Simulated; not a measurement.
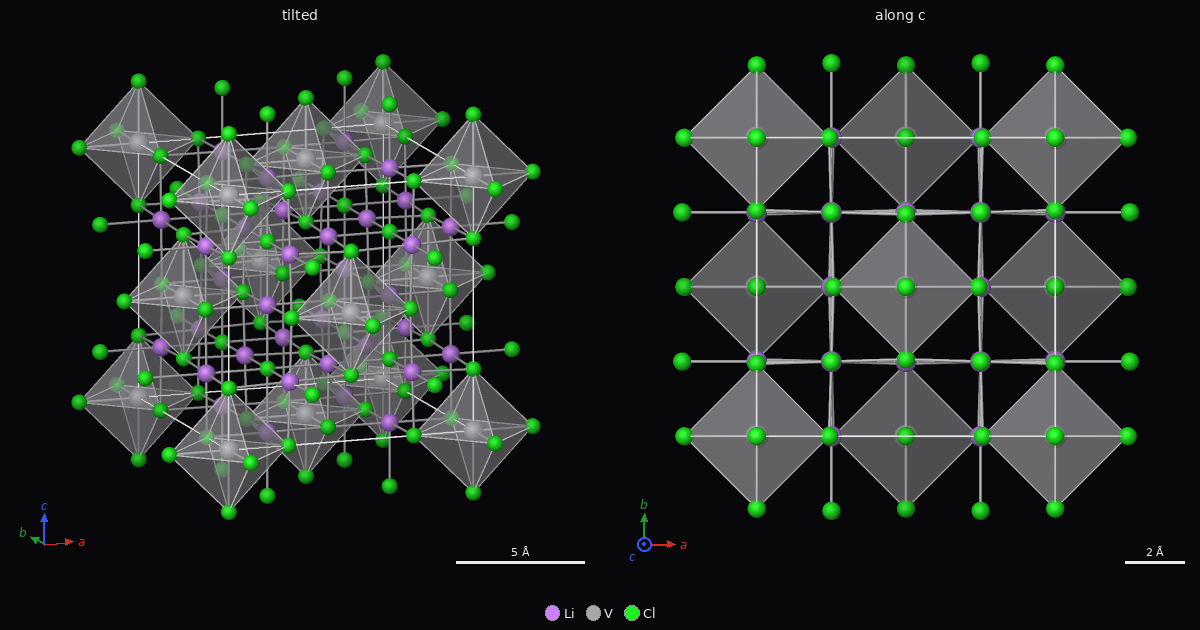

The crystal in a polyhedral representation, seen slightly off an axis and along the c axis. Lines trace the edges of the conventional unit cell. A few atoms beyond the faces are included.

Counted as bonded: Cl–Li up to 2.99 Å, Cl–V up to 3.12 Å (cut-off distances).

The composition is Li6VCl8.

Q: What is Li bonded to?

A: Six Cl in an octahedral arrangement at about 2.6 Å.

Q: How many neighbours does V have, and of what kind?

A: Each V has six Cl in an octahedral arrangement at about 2.5 Å.

Q: How do the bonded atoms link up through the crystal?

A: With all bonds counted the structure is a three-dimensional framework. Leaving out the bonds to Li, what remains is separate VCl6 groups.

Q: What are the polyhedra, and do they share corners, edges or faces?

A: The polyhedra are VCl6 octahedra; they share no atoms with one another.

The structure was taken from a structure listed in the Materials Project. Earlier steps of the study may have refined or changed the cell and positions. It was run through an electronic-structure code as a DFT input.

Time and hardware: the run behind this (15 atoms in its input) took 51 s of wall time on one thread of Intel Xeon Platinum 8488C (Sapphire Rapids). The host was shared, so the time is rough. The program was a development build.
